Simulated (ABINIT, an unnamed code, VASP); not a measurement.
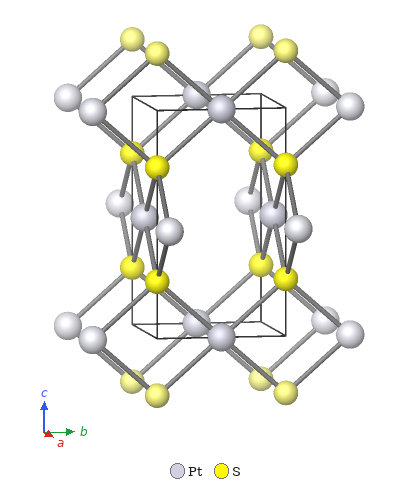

PtS, space group P4₂/mmc (No. 131), a = 3.494 Å, b = 3.494 Å, c = 6.116 Å, α = 90.00°, β = 90.00°, γ = 90.00° (18.67 Å³/atom). Shown here is a ball-and-stick view of the crystal, taken slightly off an axis. The edges of the conventional unit cell are marked. Every bond is drawn to its end, so some atoms lie outside the box, in fainter colours. The cell is a structure listed in the Materials Project. It needn't be the stable form of this composition.

The cell was scaled uniformly, at fixed shape and fractional positions, in four programs or potential sets. Alike in all runs: functional PBE; k mesh 8 × 8 × 5 on the run's cell of 4 atoms; occupations fermi-dirac, width 0.05 eV; no spin polarisation; no spin-orbit coupling.

Energies from VASP (PBE potentials, release 64 Pt, S):

| volume (Å³/atom) | E − E(lowest point) (meV/atom) |
| --- | --- |
| 17.552 | 54.41 |
| 17.925 | 28.28 |
| 18.298 | 11.16 |
| 18.672 | 2.04 |
| 19.045 | 0.00 |
| 19.419 | 4.24 |
| 19.792 | 14.04 |

**What equilibrium volume and bulk modulus do these points give?**

V0 = 18.97 Å³/atom, B0 = 140 GPa and B0′ = 5.1. V0 lies 1.6 % above the volume of the cell as given.

The same fit in all programs:

```tsv
program	V0 (Å³/atom)	B0 (GPa)	B0′
VASP (PBE potentials, release 64 Pt, S)	18.97	140	5.1
unnamed-code LAPW (all-electron)	19.01	140	5.1
unnamed code (unnamed-code PAW soft_1)	19.00	140	5.1
ABINIT (JTH PAW PBE v2.0)	?	?	?
```

**What does ABINIT (JTH PAW PBE v2.0) give?**

V0 = 19.15 Å³/atom, B0 = 140 GPa and B0′ = 5.2. The other rows span 18.97 to 19.01 Å³/atom and 140 to 140 GPa.

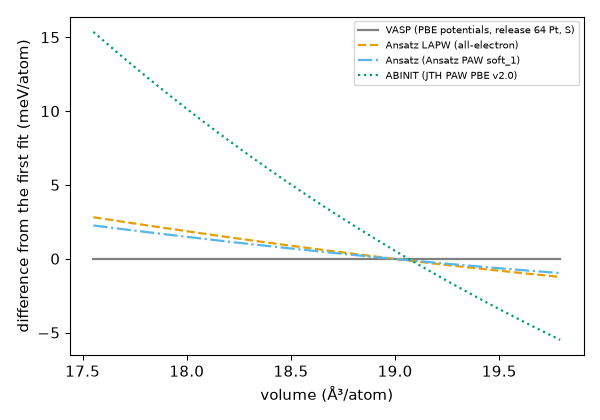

Each fitted curve, counted from its own minimum, less that of VASP (PBE potentials, release 64 Pt, S). With one functional throughout, the spread comes from potentials, basis sets and numerical settings; B0′ is uncertain by a few tenths over so narrow a range.

Caveat: the cell was scaled at fixed shape and fractional positions, which overstates the stiffness of a crystal with free parameters, most of all of layers and chains.

Wall-clock times with 4 atoms in the input: PBE equation of state in the unnamed code (2 runs), 25 s to 3.5 min each on 1 to 2 threads. They ran on various Arm Neoverse and Intel Xeon processors. The hosts were shared, and the unnamed code was a development build.
